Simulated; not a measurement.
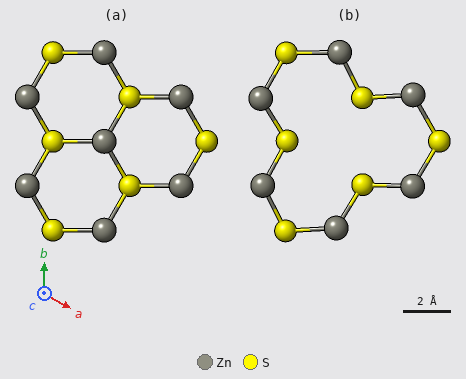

Left: perfect ZnS. Right: the same region with one point defect, after relaxing the atoms in a supercell of 30 sites. Style: ball-and-stick. Shown: the atoms within 4.6 Å of one point, in a slice 3.4 Å thick across the line of sight, along the c axis.

Level of theory: DFT PBE, scalar-relativistic, plane waves, PAW. Set-up: plane-wave cutoff 420 eV; k-point mesh 2 × 2 × 2; occupations gaussian; smearing width 0.01 eV; collinear spin. The cell is small and the k-mesh coarse, so the numbers are rough. A uniform background neutralises the charged cell. The axes drawn are those of the host's conventional cell.

Q: Which defect is it?

A: A zinc atom is taken out (a vacancy).

The charge state of the cell is −2.

Q: What does the relaxation do around it?

A: Around the empty Zn site the host had 4 S at 2.36 Å; after relaxation the nearest atoms are 4 S at 2.30 to 2.34 Å. Of the host's atoms, a zinc atom moves furthest from its site, by 0.13 Å. The cell ends without a net magnetic moment.

Wall times, where recorded: PBE single point (30 atoms), 16 s; PBE relaxation (29 atoms), 2.4 min. They ran on 4 threads of Arm Neoverse V2. This isn't a like-for-like benchmark. The machines were shared, so the times are rough. The program was a development build.
